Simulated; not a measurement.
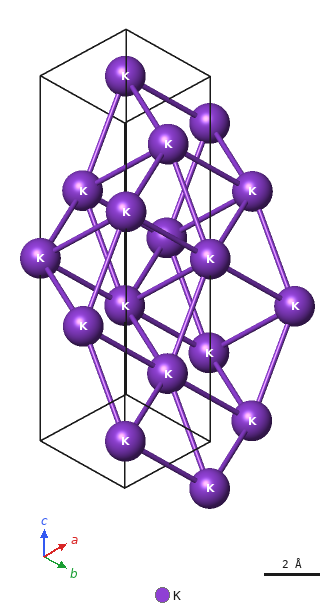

Reference structure: a symmetric starting cell of K. A ball-and-stick model of the conventional cell (2 times the calculation's cell), repeated 1 × 2 × 1 with one cell outlined, seen from a free direction. Lengths and directions refer to the drawn axes.

Computed with an electronic-structure code, DFT PBE, scalar-relativistic, plane waves, PAW. Settings: plane-wave cutoff 420 eV; k-point mesh 14 × 14 × 14; occupations gaussian; smearing width 0.1 eV; no spin polarisation.

Change: The cell is strained by −1.5 % along c and none across it (volume −1.6 %), the atoms keeping their fractional coordinates. No relaxation follows. The starting cell wasn't computed here and needn't be at equilibrium, so the pressure needn't be due to the change alone.

Predict the response.

Answer. Among the bonded contacts that change: K–K 4.589 → 4.535 Å. The space group stays I4_1/amd (No. 141). The pressure is 0.0 GPa (not all of it need come from the change, since the unchanged cell can be under pressure at this level too). All forces vanish by symmetry.

The changed structure in the same view:

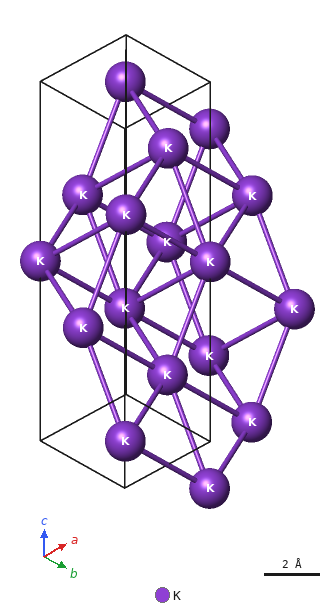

Timing: the PBE single point behind this (2 atoms in its input) took 13 s of wall time on one thread (processor not recorded). Command: `dft run input.yaml --threads 1 --pin off --max-ram 1331MiB --backend cpu --events-out ev --progress --plain --runs-dir out`. The program was a development build.
